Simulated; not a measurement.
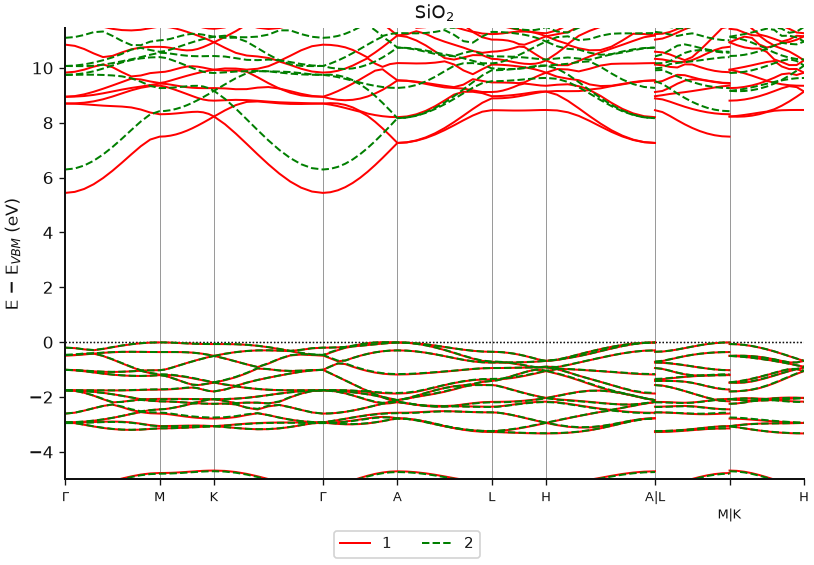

Band structures of SiO$_{2}$, space group P6_422, 9 atoms in the cell (a = 5.061 Å, c = 5.541 Å (hexagonal axes)), by two methods on the same cell. Each is counted from its own valence-band top.

> Which curve is which? The methods: r2SCAN, LDA.

1 is LDA; 2 is r2SCAN. LDA gives a gap of 5.44 eV along the path and r2SCAN gives a gap of 6.30 eV along the path.

Settings. LDA: built-in PAW, no spin polarisation, no spin-orbit coupling, 6×6×5 k mesh, 420 eV cutoff, Fermi-Dirac smearing of 0.05 eV. r2SCAN: built-in PAW, no spin polarisation, no spin-orbit coupling, 6×6×5 k mesh, 500 eV cutoff, Fermi-Dirac smearing of 0.05 eV.

Bands are joined in order of energy. The PAW data sets were made with another functional. LDA, GGA and most meta-GGA functionals understate gaps. The usual form of SiO2 is α-quartz.

Time and hardware: of two timed runs behind this (inputs of 9 atoms), the shorter took 14 s of wall time and the longer 33 s, on 4 threads of Arm Neoverse V2 or Intel Xeon at 2.5 GHz (Skylake/Cascade Lake). The hosts were shared, and the program was a development build.
